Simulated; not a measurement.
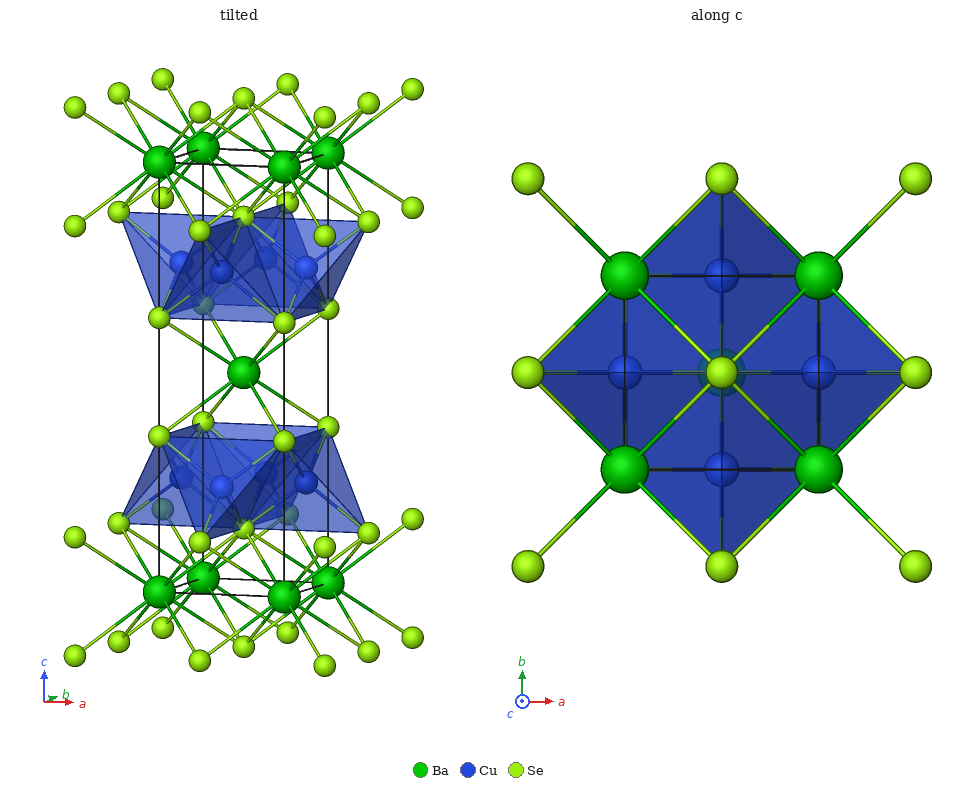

The crystal in a polyhedral representation, seen slightly off an axis and along the c axis. One conventional unit cell is framed, with atoms on its boundary repeated. Some neighbours outside the box are added.

BaCu2Se2, ThCr₂Si₂ type, space group I4/mmm (No. 139), a = 4.037 Å, b = 4.037 Å, c = 13.191 Å, α = 90.00°, β = 90.00°, γ = 90.00°. Starting structure: a structure as deposited in the Crystallography Open Database. Earlier steps of the study may have refined or changed the cell and positions. It was the input of a calculation with the program.

This one geometry was computed with an electronic-structure code (DFT, plane waves, PAW) at six levels of theory: PBE, PBE with spin-orbit coupling, LDA, r2SCAN, PBE0 and HSE06. It was relaxed beforehand with r2SCAN.

Which level gives the highest pressure at this volume, and what does that say about its equilibrium volume?

Answer. Highest: PBE (1.2 GPa), PBE with spin-orbit coupling (1.2 GPa), PBE0 (1.0 GPa) and HSE06 (1.0 GPa), which points to the largest equilibrium volume. Lowest, with the smallest volume: LDA (-5.1 GPa). Levels within 0.5 GPa of each other can't be told apart.

How does the band gap change with the level of theory?

Answer. LDA: a gap of 0.38 eV, direct; PBE with spin-orbit coupling: a gap of 0.38 eV, direct; PBE: a gap of 0.45 eV, direct; r2SCAN: a gap of 0.70 eV, direct; HSE06: a gap of 1.23 eV, direct; PBE0: a gap of 1.87 eV, direct.

Collect the results in a table.

Answer.
| level | cutoff (eV) | k-mesh of the run's cell | gap (eV) | pressure (GPa) |
| --- | --- | --- | --- | --- |
| PBE | 420 | 10×10×10 | 0.45 | 1.2 |
| PBE with spin-orbit coupling | 420 | 10×10×10 | 0.38 | 1.2 |
| LDA | 420 | 10×10×10 | 0.38 | -5.1 |
| r2SCAN | 500 | 10×10×10 | 0.70 | 0.0 |
| PBE0 | 420 | 6×6×6 | 1.87 | 1.0 |
| HSE06 | 420 | 6×6×6 | 1.23 | 1.0 |

Gaps are taken on the k-mesh or band path of each run.

Time and hardware: 6 timed runs behind this (inputs of 5 atoms) took 15 s to 3.2 min of wall time each (median 34 s), on 2 threads of AMD EPYC 7R13 (Zen 3), plus one NVIDIA H100 GPU for 3 of the runs. Of these: LDA single point, 15 s on 2 threads; PBE band structure, 22 s on 2 threads; r2SCAN single point, 36 s on 2 threads; HSE06 single point, 2.8 min on one NVIDIA H100 GPU, with 2 threads; PBE0 single point, 3.2 min on one NVIDIA H100 GPU, with 2 threads. The times give a sense of scale, and aren't a controlled comparison. The hosts were shared, so the times are rough. The program was a development build.
